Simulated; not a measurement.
# Run report: CsPbCl₃, band-structure calculation

System: CsPbCl₃ (Cmmm, 5 atoms in the cell).
Method: DFT, r2SCAN, plane waves, PAW, no spin polarisation.

The structure derives from a Materials Project entry. The geometry comes from this level: r2SCAN (a point of a series of strains). It belongs to a series of runs on one base structure; here: uniaxial_x strain +0.9%.

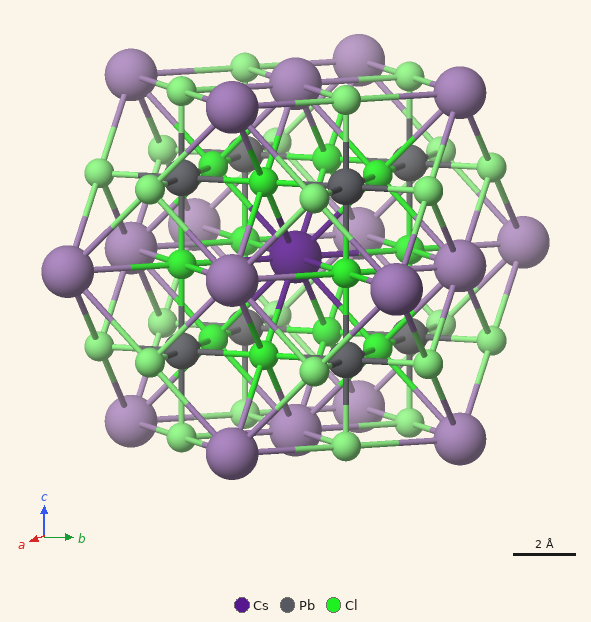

Figure 1. The input geometry (ball-and-stick view of the cell of the calculation, seen slightly off an axis; neighbours outside the cell are drawn fainter). An atom can appear more than once, as a periodic image.

Input:
```yaml
crystal:
  lattice:
    - [4.0486438913, 2.3175546703, 3.2773182015]
    - [-4.0486438913, 2.3175546703, 3.2773182015]
    - [0.0, -4.6351093407, 3.2773182014]
  atoms:
    - { symbol: Cs, position: [0.5, 0.5, 0.5] }
    - { symbol: Pb, position: [0.0, 0.0, 0.0] }
    - { symbol: Cl, position: [0.5, 5.1387e-05, 0.999948613] }
    - { symbol: Cl, position: [5.1387e-05, 0.999948613, 0.5] }
    - { symbol: Cl, position: [0.999948613, 0.5, 5.1387e-05] }
kpoints:
  mp_grid: { grid: [4, 4, 4] }
  band_path:
    path:
      - [0.0, 0.0, 0.0]
      - [2.02445e-05, 0.0, -0.4999999996]
      - [4.04881e-05, -0.5, -0.4999797559]
      - [0.5000404873, -0.5, -0.4999797559]
    npoints: 1
hamiltonian:
  xc: r2scan
scf:
  occupations: { method: fixed }
  n_extra_bands: 5
output:
  forces: true
  stress: true
  eigenvalues: true
  write_density: true
  write_potential: true
  elf: true
  volumetric_format: npy
```

Machine: 4 threads of Arm Neoverse V1, 24 GiB of memory available, shared host.

Launched with:
```bash
dft run input.yaml --threads 4 --pin off --max-ram 4608MiB --backend cpu --events-out ev --progress --plain --runs-dir out
```

The program's output:
```
scf.n_extra_bands = 5 over 22 filled bands (N_el = 44.0): the run solves 27 bands
Engine: dft, aarch64-unknown-linux-gnu
Pseudopotentials: kind: paw
Pseudopotential: Cs, paw, valence charge 9, recommended cutoff 500 eV (meta_gga), Cs.paw
Pseudopotential: Pb, paw, valence charge 14, recommended cutoff 500 eV (meta_gga), Pb.paw
Pseudopotential: Cl, paw, valence charge 7, recommended cutoff 500 eV (meta_gga), Cl.paw
Functional definition: r2SCAN
  parameter k0 = 0.174
  parameter k1 = 0.065
  parameter a1 = 4.9479
  exchange = r2scan_x(k0 = k0, k1 = k1, a1 = a1)
  correlation = r2scan_c
Crystal: 5 atoms, lattice volume = 184.506 Å³
Basis set: ecut = 500 eV, 4709 PW (Γ), exchange–correlation on 180×180×180 points (64 copies of the dense FFT grid, shifted against one another)
Bands: 27, of which v1, the nominal top of the filled ones, is band 22 counted from 1 (21 counted from 0)
Symmetry: 2 space group operations
Space group: C2 (ITA 5), of the structure as read, at distance tolerance 5.7e-5 Å
k-points: 24 of 64 (time reversal used)
Non-local potential: Cs, projectors of the file, l = 0: 3, l = 1: 2, l = 2: 2, l = 3: 2
Non-local potential: Pb, projectors of the file, l = 0: 2, l = 1: 2, l = 2: 2, l = 3: 2
Non-local potential: Cl, projectors of the file, l = 0: 2, l = 1: 2, l = 2: 2
PAW form: soft (Blöchl's): semilocal exchange-correlation on the pseudo side does not see the compensation charge
PAW frozen core: Cs, regenerated for the run's functional (the file was generated under x = pbe(κ = 0.804, μ = 0.2195149727645171), c = pbe(β = 0.06672455060314922))
PAW frozen core: Pb, regenerated for the run's functional (the file was generated under x = pbe(κ = 0.804, μ = 0.2195149727645171), c = pbe(β = 0.06672455060314922))
PAW frozen core: Cl, regenerated for the run's functional (the file was generated under x = pbe(κ = 0.804, μ = 0.2195149727645171), c = pbe(β = 0.06672455060314922))
PAW one-centre angular grid: Cs, 302 points (default); XC on 160 Gauss nodes
PAW one-centre angular grid: Pb, 590 points (default); XC on 160 Gauss nodes
PAW one-centre angular grid: Cl, 302 points (default); XC on 160 Gauss nodes
Initial density: superposition of atomic densities (neutral atoms: chi_scale 0, normalization atom), corrected by the library's trained network
Initial wavefunctions: pseudopotential atomic-orbital guess
Functional: x = r2scan, c = r2scan; τ floored in thin density (d = 2e-4 eV/Å³)
SCF iter   1: F=—  HF=-20866.128798 eV  |F-HF|=—  |Δ(HF+E_count)|=         —  Δρ=4.41e-3  dr2=2.35e-2  dr2_τ=5.84e-3  ethr=1.77e-3  ⟨swp⟩=5.1  Hψ=2735  notcnv=0  defer=58
preconditioner: auto → Resta (q_TF=auto, 2.148 Å⁻¹)  ε∞=2.6  [insulator: Δε(μ)=2.438 eV  Ē_g=13.935 eV  n_scr=26 (ndim 8)  ℏωp=17.7 eV  f_vac=0.071  ε∞_Penn≈2.6]
SCF iter   2: F=—  HF=-20866.152057 eV  |F-HF|=—  |Δ(HF+E_count)|=   2.33e-2  Δρ=2.01e-3  dr2=5.53e-3  dr2_τ=2.22e-4  ethr=5.34e-5  ⟨swp⟩=3.0  Hψ=1478  notcnv=0  defer=72
SCF iter   3: F=—  HF=-20866.151361 eV  |F-HF|=—  |Δ(HF+E_count)|=   6.96e-4  Δρ=5.01e-4  dr2=3.44e-4  dr2_τ=5.30e-5  ethr=1.26e-5  ⟨swp⟩=2.5  Hψ=1131  notcnv=0  defer=72
SCF iter   4: F=—  HF=-20866.151392 eV  |F-HF|=—  |Δ(HF+E_count)|=   3.11e-5  Δρ=7.84e-5  dr2=1.27e-5  dr2_τ=1.81e-6  ethr=7.82e-7  ⟨swp⟩=2.3  Hψ=1113  notcnv=0  defer=72
SCF iter   5: F=—  HF=-20866.151351 eV  |F-HF|=—  |Δ(HF+E_count)|=   4.11e-5  Δρ=2.17e-5  dr2=7.57e-7  dr2_τ=5.91e-8  ethr=2.88e-8  ⟨swp⟩=2.2  Hψ=1081  notcnv=0  defer=52
SCF iter   6: F=-20866.151352 eV  HF=-20866.151352 eV  |F-HF|=5.67e-9  |Δ(HF+E_count)|=   6.96e-7  Δρ=3.20e-6  dr2=3.07e-8  dr2_τ=1.21e-9  ethr=2.27e-10  ⟨swp⟩=17.8  Hψ=6225  notcnv=0
SCF 1 converged in 6 iterations: F = -20866.151352 eV  dr2 = 3.07e-8
  greatest PAW one-centre occupation: 0.982 electrons in one spin orbital (limit 2), on the Pb atom at site 1 (counted from 0), in its partial waves of l = 2
NSCF: frozen V_eff on 4 k-points
SCF converged after 6 iterations
Free energy (F): -20866.151352 eV
Harris-Foulkes:  -20866.151352 eV  (|F-HF|=5.67e-9)
Internal energy: -20866.151352 eV  (E = F + TS)
E sigma→0 (E₀):  -20866.151352 eV
Fermi energy:    3.204716 eV
--- Per-component energies (eV) ---
  E_band       = -277.863042
  E_kinetic    = 909.645207
  E_local      = -2721.364596  (includes V_loc(G=0)·N_el)
  E_nonlocal   = 464.983126
  E_hartree    = 1030.242595
  E_xc         = -684.453324
  E_vxc        = -688.848600  (∫ρ·V_xc dr)
  E_paw        = -17522.385030  (= ΣΔE_a)
  E_vpaw       = -341.878945  (= ΣTr[D̂ρ^β])
  E_aug_tail   = 0.000125  (compensation charges beyond the density's cutoff)
  E_vtau       = 39.114340  (kinetic-family band-sum trace: ∫τ·v_τ [+ j·A + Jᵃ·Aᵃ] dr)
  E_ewald      = -2343.425617
  E_core_change = 0.606161  (= ΣΔE_core)
  E_smearing   = -0.000000  (= −TS)
  E_closure    = -0.000000  (closes the sum)
  Σ components = -20866.151352   (vs F -20866.151352, Δ=0.00e0)
--- Forces (eV/Å), atoms counted from 1 ---
  atom   1  Cs    -0.00000506     0.00000000    -0.00000000
  atom   2  Pb    -0.00000801     0.00000000     0.00000000
  atom   3  Cl     0.00002330    -0.00005070    -0.00000671
  atom   4  Cl    -0.00003558    -0.00000000    -0.00000000
  atom   5  Cl     0.00002330     0.00005070     0.00000671
  max |Σ_I F_I| component: 2.04e-6 eV/Å
--- Stress (GPa, compression-positive) ---
       -0.305123      -0.000000       0.000000
       -0.000000      -0.105219      -0.075343
        0.000000      -0.075343      -0.157839
  P = ⅓ Tr σ = -0.1894 GPa (-1.894 kbar)
--- Band table (eV; the first three rows and the last of 24) ---
  k-point 0: bands = ["-18.5566", "-14.0383", "-14.0306", "-13.8370", "-13.8369", "-13.8346", "-12.2526", "-11.4902", "-11.4885", "-4.9945", "-4.9921", "-4.9919", "-3.3230", "-1.2232", "-1.2008", "-1.1816", "0.7259", "0.7377", "0.7413", "0.8160", "0.8277", "0.8375", "7.2475", "8.1555", "8.1682", "9.1188", "9.1212"]
  k-point 1: bands = ["-18.5556", "-14.0306", "-13.9905", "-13.8375", "-13.8370", "-13.8352", "-12.1844", "-11.6384", "-11.4876", "-4.9872", "-4.9860", "-4.9837", "-3.9018", "-1.1601", "-1.1421", "-0.2066", "0.6803", "0.6843", "0.6900", "0.7646", "0.7954", "0.9162", "7.6998", "8.3846", "8.5617", "8.6343", "9.0547"]
  k-point 2: bands = ["-18.5547", "-14.0305", "-13.9406", "-13.8382", "-13.8370", "-13.8358", "-12.0097", "-11.8954", "-11.4867", "-4.9826", "-4.9774", "-4.9753", "-4.2609", "-1.1171", "-1.1003", "0.2367", "0.6275", "0.6297", "0.6403", "0.7166", "0.7554", "1.6109", "6.7251", "8.5691", "8.9512", "9.0254", "9.0510"]
  k-point 23: bands = ["-18.5520", "-13.8821", "-13.8809", "-13.8393", "-13.8393", "-13.8370", "-11.8929", "-11.8735", "-11.8661", "-5.6090", "-5.0386", "-5.0378", "-5.0368", "0.1728", "0.1822", "0.1909", "0.5734", "0.5781", "1.1357", "1.1377", "1.1401", "3.2047", "5.6747", "5.7118", "5.7253", "9.1062", "9.4613"]
```

File bands.tsv:
```
# k_distance	band_0	band_1	band_2	band_3	band_4	band_5	band_6	band_7	band_8	band_9	band_10	band_11	band_12	band_13	band_14	band_15	band_16	band_17	band_18	band_19	band_20	band_21	band_22	band_23	band_24	band_25	band_26
# fermi_ev = 3.204716
# lock_threshold_ev = 1e-6
# [0, 0, 0] at k_distance = 0.000000
# [0.0000202445, 0, -0.4999999996] at k_distance = 0.553418
# [0.0000404881, -0.5, -0.4999797559] at k_distance = 1.104481
# [0.5000404873, -0.5, -0.4999797559] at k_distance = 1.655544
# levels_relative_to = fermi_ev
# free_energy_ev = -20866.151352
# largest_residual_norms_ev = 6.584e-4 4.569e-4 5.462e-4 3.825e-4 7.687e-4 4.941e-4 1.065e-3 1.025e-3 9.111e-4 1.103e-3 4.926e-4 1.432e-3 9.321e-4 1.654e-3 1.671e-3 1.669e-3 2.119e-3 2.001e-3 2.078e-3 1.998e-3 1.605e-3 1.589e-3 1.209e-3 9.569e-4 1.639e-3 1.450e-3 2.181e-3
0.000000	-21.761282	-17.242999	-17.235365	-17.041698	-17.041625	-17.039297	-15.457331	-14.694919	-14.693233	-8.199246	-8.196864	-8.196613	-6.527675	-4.427941	-4.405471	-4.386356	-2.478788	-2.466975	-2.463419	-2.388722	-2.377032	-2.367166	4.042807	4.950809	4.963523	5.914044	5.916493
0.553418	-21.759420	-17.235188	-17.145363	-17.042888	-17.041668	-17.040555	-15.214466	-15.100070	-14.691432	-8.187343	-8.182077	-8.179985	-7.465641	-4.321819	-4.304989	-2.968041	-2.577249	-2.574988	-2.564383	-2.488140	-2.449346	-1.593859	3.520346	5.364356	5.746495	5.820656	5.846326
1.104481	-21.757954	-17.193277	-17.086563	-17.043579	-17.042811	-17.040976	-15.101930	-15.078919	-14.959291	-8.213875	-8.213409	-8.177217	-8.168850	-4.182707	-3.212589	-2.669556	-2.667951	-2.646337	-2.636048	-2.632298	-2.075114	-0.766791	3.025165	3.058433	5.375199	6.110150	6.389802
1.655544	-21.756726	-17.086834	-17.085639	-17.044061	-17.044017	-17.041748	-15.097601	-15.078178	-15.070852	-8.813729	-8.243297	-8.242492	-8.241507	-3.031873	-3.022479	-3.013843	-2.631276	-2.626649	-2.068988	-2.067010	-2.064571	-0.000000	2.470025	2.507117	2.520594	5.901437	6.256600
```

File rho_z.tsv:
```
# z_ang	rho[e/angstrom^3]
# format = dft-planar-average/11
# lattice	4.048643891	2.317554670	3.277318201
# lattice	-4.048643891	2.317554670	3.277318201
# lattice	0.000000000	-4.635109341	3.277318201
# sites	5
# site	55	0.000000000	-0.000000000	4.915977302
# site	82	0.000000000	0.000000000	0.000000000
# site	17	2.024113898	-3.475974729	4.915977302
# site	17	-4.048227796	-0.000000000	4.915977302
# site	17	2.024113898	3.475974729	4.915977302
0.000000	6.358820e-1
0.126149	6.212385e-1
0.252298	5.772301e-1
0.378447	5.052407e-1
0.504597	4.122039e-1
0.630746	3.129263e-1
0.756895	2.246221e-1
0.883044	1.568959e-1
1.009193	1.095880e-1
1.135342	7.861993e-2
1.261491	6.021257e-2
1.387641	5.183048e-2
1.513790	5.212194e-2
1.639939	6.086709e-2
1.766088	7.859020e-2
1.892237	1.057381e-1
2.018386	1.414739e-1
2.144535	1.827024e-1
2.270685	2.233803e-1
2.396834	2.555860e-1
2.522983	2.742684e-1
2.649132	2.808778e-1
2.775281	2.815369e-1
2.901430	2.815369e-1
3.027579	2.808778e-1
3.153729	2.742684e-1
3.279878	2.555860e-1
3.406027	2.233803e-1
3.532176	1.827024e-1
3.658325	1.414739e-1
3.784474	1.057381e-1
3.910623	7.859020e-2
4.036773	6.086709e-2
4.162922	5.212194e-2
4.289071	5.183048e-2
4.415220	6.021257e-2
4.541369	7.861993e-2
4.667518	1.095880e-1
4.793667	1.568959e-1
4.919817	2.246221e-1
5.045966	3.129263e-1
5.172115	4.122039e-1
5.298264	5.052407e-1
5.424413	5.772301e-1
5.550562	6.212385e-1
```

File v_z.tsv:
```
# z_ang	v_es[eV]	v_tot[eV]
# format = dft-planar-average/11
# xc	r2scan
# density_cutoff_ev	2000
# datasets	Cs=:simpson_from_first_knot:soft:shift=0	Pb=:simpson_from_first_knot:soft:shift=0	Cl=:simpson_from_first_knot:soft:shift=0
# lattice	4.048643891	2.317554670	3.277318201
# lattice	-4.048643891	2.317554670	3.277318201
# lattice	0.000000000	-4.635109341	3.277318201
# sites	5
# site	55	0.000000000	-0.000000000	4.915977302
# site	82	0.000000000	0.000000000	0.000000000
# site	17	2.024113898	-3.475974729	4.915977302
# site	17	-4.048227796	-0.000000000	4.915977302
# site	17	2.024113898	3.475974729	4.915977302
0.000000	-3.694544e0	-1.555130e1
0.126149	-3.467715e0	-1.523038e1
0.252298	-2.790626e0	-1.425082e1
0.378447	-1.676030e0	-1.262332e1
0.504597	-1.544004e-1	-1.038311e1
0.630746	1.649651e0	-7.760738e0
0.756895	3.470995e0	-5.098996e0
0.883044	4.961234e0	-2.757684e0
1.009193	5.953547e0	-9.212328e-1
1.135342	6.511960e0	3.667986e-1
1.261491	6.785977e0	1.080951e0
1.387641	6.895166e0	1.420567e0
1.513790	6.854234e0	1.474325e0
1.639939	6.657500e0	1.194720e0
1.766088	6.251318e0	4.392782e-1
1.892237	5.614144e0	-7.490614e-1
2.018386	4.775682e0	-2.170078e0
2.144535	3.780688e0	-3.727601e0
2.270685	2.751568e0	-5.293601e0
2.396834	1.824972e0	-6.713123e0
2.522983	1.085778e0	-7.832006e0
2.649132	5.732189e-1	-8.612523e0
2.775281	3.090837e-1	-8.997010e0
2.901430	3.090837e-1	-8.997010e0
3.027579	5.732189e-1	-8.612523e0
3.153729	1.085778e0	-7.832006e0
3.279878	1.824972e0	-6.713123e0
3.406027	2.751568e0	-5.293601e0
3.532176	3.780688e0	-3.727601e0
3.658325	4.775682e0	-2.170078e0
3.784474	5.614144e0	-7.490614e-1
3.910623	6.251318e0	4.392782e-1
4.036773	6.657500e0	1.194720e0
4.162922	6.854234e0	1.474325e0
4.289071	6.895166e0	1.420567e0
4.415220	6.785977e0	1.080951e0
4.541369	6.511960e0	3.667986e-1
4.667518	5.953547e0	-9.212328e-1
4.793667	4.961234e0	-2.757684e0
4.919817	3.470995e0	-5.098996e0
5.045966	1.649651e0	-7.760738e0
5.172115	-1.544004e-1	-1.038311e1
5.298264	-1.676030e0	-1.262332e1
5.424413	-2.790626e0	-1.425082e1
5.550562	-3.467715e0	-1.523038e1
```

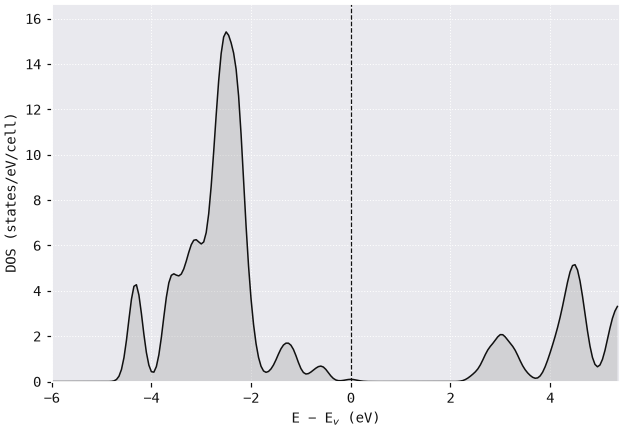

Figure 2. Density of states (the curve is built from the levels of the k mesh with Gaussians 0.3 eV wide, which also blur the band edges), with energies from the valence-band top. There is a gap of 2.47 eV on the k-point mesh. Small ripples come from the finite k-point mesh.

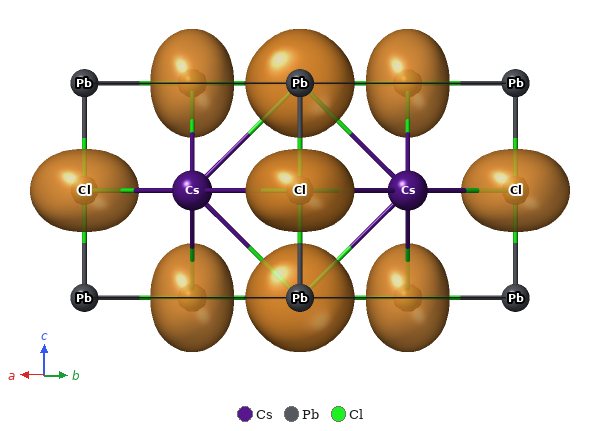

Figure 3. Isosurface of the electron localisation function at 0.65 (orange), seen along [110]. Core shells and regions of very low density are left out. Sticks mark near contacts. The outline is the cell set on symmetry axes. Values along some short contacts: Pb–Cl (2.84 Å): the ELF peaks at about 0.85 in the valence shell of Cl, 0.8 Å from its nucleus, and drops to about 0.15 between the two atoms. The fields are those of the smooth PAW valence density.

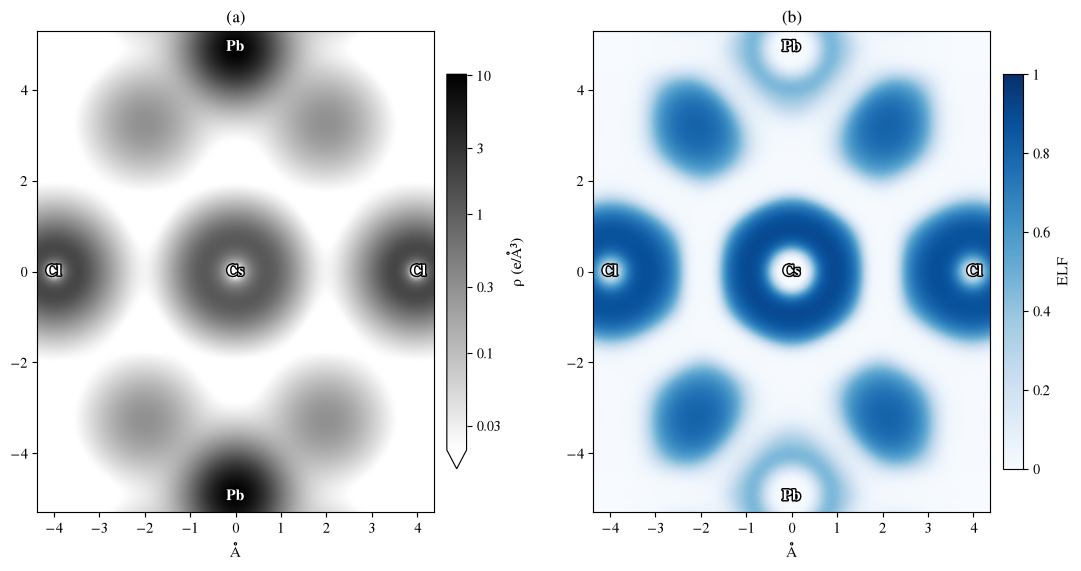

Figure 4. (a) valence charge density (pseudo); (b) electron localisation function on the (011) plane of the conventional cell. The section cuts through Cs, Pb and Cl sites. Cs–Cl (4.01 Å): ρ at the midpoint is about 0.03 e/Å³; the ELF is about 0 at the midpoint, as expected for two separate closed shells. Away from the nuclei the density in this plane falls to 0.004 e/Å³ at its lowest. The strong features right at Cs lie inside the PAW spheres (semicore, d or f shells) and say nothing about bonding.

Summary:

- outcome: converged
- space group (tolerance 0.01 Å): Cmmm (65)
- electrons treated: 44
- free energy: −20866.1514 eV
- Fermi energy: 3.205 eV
- gap on the k-point mesh: 2.47 eV
- pressure: −0.19 GPa
- largest force (length of the vector): under 0.001 eV/Å
- wall time: 10 s (CPU time 39 s)
- peak memory: 0.81 GiB

Spin–orbit coupling is left out, which matters for Pb.
